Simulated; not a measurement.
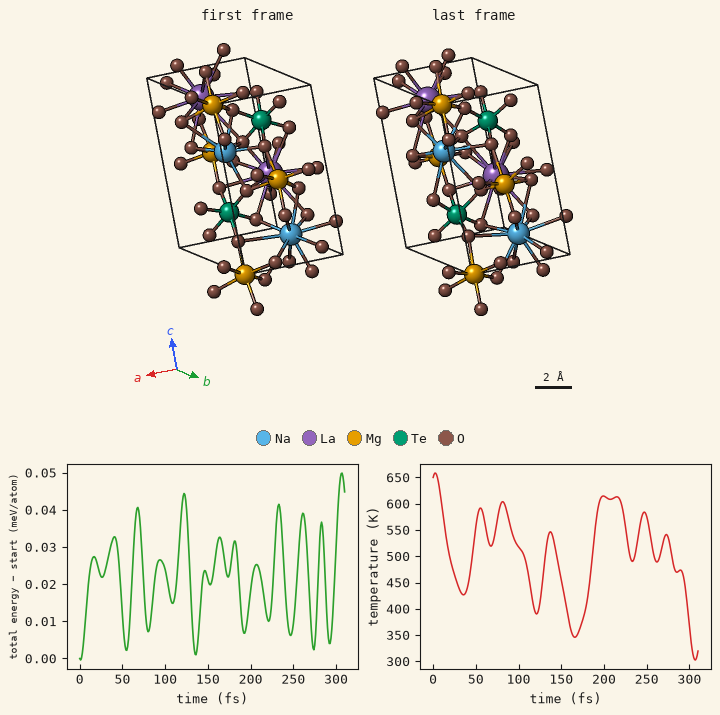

A Born-Oppenheimer molecular dynamics run of a 20-atom cell of NaLaMgTeO6, 310 fs long. It starts from the last geometry of an earlier run, with fresh velocities. Style: ball-and-stick. Shown: the reduced simulation cell, from a free direction. Bonds to atoms that aren't drawn are left out. Lengths and directions refer to the drawn axes.

Computed with an electronic-structure code, DFT PBEsol, scalar-relativistic, plane waves, PAW. Run with plane-wave cutoff 420 eV; k-point mesh 2 × 2 × 1; Fermi-Dirac smearing 0.05 eV; constant energy (NVE); velocities drawn for 650 K; time step 1 fs.

Input
```yaml
crystal:
  lattice:
    - [1.626344, 2.853862, 4.674978]
    - [1.626344, -2.853862, 4.674978]
    - [9.883948, 0.0, 0.0]
  atoms:
    - { symbol: Na, position: [0.41709744, 0.31398659, 0.88615751] }
    - { symbol: La, position: [0.12576265, 0.10936045, 0.63215422] }
    - { symbol: Mg, position: [-0.00741368, -0.00908322, 1.00242828] }
    - { symbol: Te, position: [0.25410257, 0.26002834, 0.25464328] }
    - { symbol: O, position: [0.45206604, 0.90829784, 0.36421173] }
    - { symbol: O, position: [0.57529535, 0.20518293, 0.1098288] }
    - { symbol: O, position: [0.05166398, 0.61388248, 0.1281006] }
    - { symbol: O, position: [0.93565966, 0.34721342, 0.41042162] }
    - { symbol: O, position: [0.15300649, 0.09065497, 0.15138806] }
    - { symbol: O, position: [0.36921457, 0.46757863, 0.33168931] }
    - { symbol: Na, position: [0.93104711, 0.80771965, 0.33792317] }
    - { symbol: La, position: [0.59251981, 0.6411267, 0.11918862] }
    - { symbol: Mg, position: [0.49928892, 0.49265072, 0.49940985] }
    - { symbol: Te, position: [0.76522299, 0.75088651, 0.73840926] }
    - { symbol: O, position: [0.94421828, 0.39218613, 0.85290058] }
    - { symbol: O, position: [0.06888665, 0.67302608, 0.58487641] }
    - { symbol: O, position: [0.56974992, 0.13167752, 0.64069766] }
    - { symbol: O, position: [0.43929289, 0.85230861, 0.89691685] }
    - { symbol: O, position: [0.58908208, 0.6188643, 0.66074119] }
    - { symbol: O, position: [0.91366678, 0.88640529, 0.8490205] }
basis:
  ecutwfc: 420.0
kpoints:
  mp_grid: { grid: [2, 2, 1] }
hamiltonian:
  xc: pbesol
scf:
  occupations: { method: fermi_dirac, width: 0.05 }
  lower_state_search: "off"
md:
  timestep: 1
  n_steps: 310
  ensemble: nve
  temperature: 650.0
  initial_velocities: maxwell_boltzmann
  seed: 551363
```

Run as
```bash
dft run input.yaml --threads 1 --pin off --max-ram 3072MiB --backend cpu --events-out ev --progress --plain --runs-dir out
```

Check the integration.

The total energy stays between −0.0004 and 0.05 meV per atom of its start. A straight-line fit has a slope that amounts to +0.0038 meV per atom over 310 fs (under 0.1 % of the mean kinetic energy), and the ripple about it is 0.1 % of the kinetic energy's fluctuation. With a drift under 2 % and a ripple under 7 %, the integration is accurate. The mean temperature in the second half is 493 K (standard deviation 92 K). The potential energy in the second half lies on average 19.3 meV per atom above the first frame.

Cost: 17 min on 1 thread of Arm Neoverse V2, with other jobs on the host, peak memory 0.69 GiB.
